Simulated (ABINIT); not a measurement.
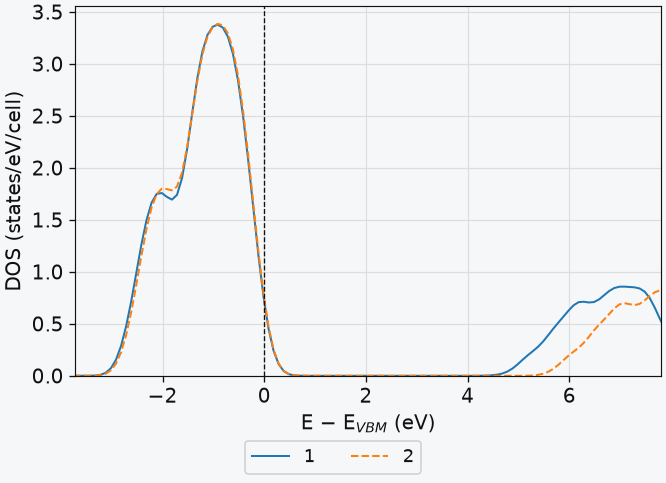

Total densities of states of antifluorite-type Li₂O, space group Fm-3m, 3 atoms in the primitive cell (cubic a = 4.654 Å), by two methods on the same cell. The DOS curves are built from the levels of the k mesh with Gaussians 0.55 eV wide, which also blur the band edges; ripples of that width can come from the mesh. Each is counted from its own valence-band top.

**Which curve is which? The methods: PBEsol, r2SCAN.**

1 is PBEsol; 2 is r2SCAN. PBEsol gives a gap of 4.81 eV and r2SCAN gives a gap of 5.65 eV.

Settings. PBEsol: PseudoDojo NC SR PBEsol v0.4.1 standard, no spin polarisation, no spin-orbit coupling, 10×10×10 k mesh, 1143 eV cutoff, Fermi-Dirac smearing of 0.05 eV (ABINIT). r2SCAN: JTH PAW PBE v2.0, no spin polarisation, no spin-orbit coupling, 10×10×10 k mesh, 762 eV cutoff, Fermi-Dirac smearing of 0.05 eV (ABINIT 10.8.3 (patched build)).

Gaps are the smallest over all k points computed. The cell is at −4 GPa in PBEsol and −4 GPa in r2SCAN. LDA, GGA and most meta-GGA functionals understate gaps. The cell comes from a database of computed structures, and whether it is the stable form of this composition wasn't checked. r2SCAN: the PAW data sets were made with another functional.

Wall times with 3 atoms in the input: PBEsol band structure, 91 s on one thread of Arm Neoverse V1; r2SCAN band structure, 2.1 min on one thread of Arm Neoverse V2. Launch command: `abinit run.abi > log 2>&1`. Each time covers all that its run computed. The hosts were shared with other jobs, which can slow a run.
